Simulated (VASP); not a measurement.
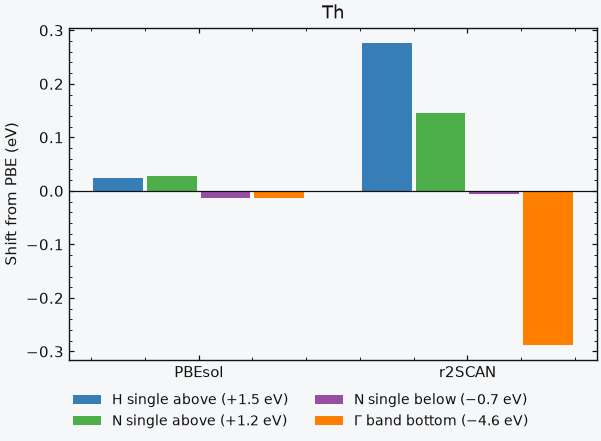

Levels near the Fermi level of bcc Th, space group Im-3m (No. 229), 1 atom in the primitive cell (cubic a = 4.110 Å), a metal, by three methods on one cell, as shifts from PBE. Each level is counted from the Fermi level of its run and named by k point, degeneracy (spin aside) and side; the legend gives its PBE energy; the band bottom is the lowest valence level above the core-like shells.

> Which method departs most from PBE, and how?

r2SCAN: it moves H single above by +0.28 eV, N single above by +0.15 eV, N single below by −0.01 eV and Γ band bottom by −0.29 eV. At these levels the other method stays within 0.03 eV of PBE.

> How does the occupied bandwidth compare?

The Fermi level lies 4.61 eV (PBE), 4.62 eV (PBEsol) and 4.89 eV (r2SCAN) above the band bottom.

| method | H single above (eV) | N single above (eV) | N single below (eV) | Γ band bottom (eV) |
| --- | --- | --- | --- | --- |
| PBE | 1.50 | 1.20 | −0.72 | −4.61 |
| PBEsol | 1.53 | 1.22 | −0.74 | −4.62 |
| r2SCAN | 1.78 | 1.34 | −0.73 | −4.89 |

Settings. PBE: VASP PAW PBE potentials, release 64 (Th), 14×14×14 k mesh, 520 eV cutoff, Fermi-Dirac smearing of 0.03 eV (VASP 6.6.1). PBEsol: VASP PAW PBE potentials, release 64 (Th), 14×14×14 k mesh, 520 eV cutoff, Fermi-Dirac smearing of 0.03 eV (VASP 6.6.1). r2SCAN: VASP PAW PBE potentials, release 64 (Th), 14×14×14 k mesh, 520 eV cutoff, Fermi-Dirac smearing of 0.03 eV (VASP). No run carries moments or holds spin-orbit coupling.

Spin-orbit coupling is left out, which matters for Th. This isn't the form of Th at room conditions, which is fcc. PBEsol and r2SCAN: the PAW data sets were made with another functional. The Fermi levels are those of this mesh and smearing.

Run times: 3 timed runs behind this took 34 s to 4.1 min of wall time each, on one MPI rank of Intel Xeon Platinum 8259CL (Skylake/Cascade Lake) or Intel Xeon Platinum 8488C (Sapphire Rapids). For example: PBE single point, 34 s; PBEsol single point, 1.7 min. Launch command: `mpirun -np 1 vasp_std > vasp.out`. Each time covers all that its run computed. The hosts were shared with other jobs, which can slow a run.
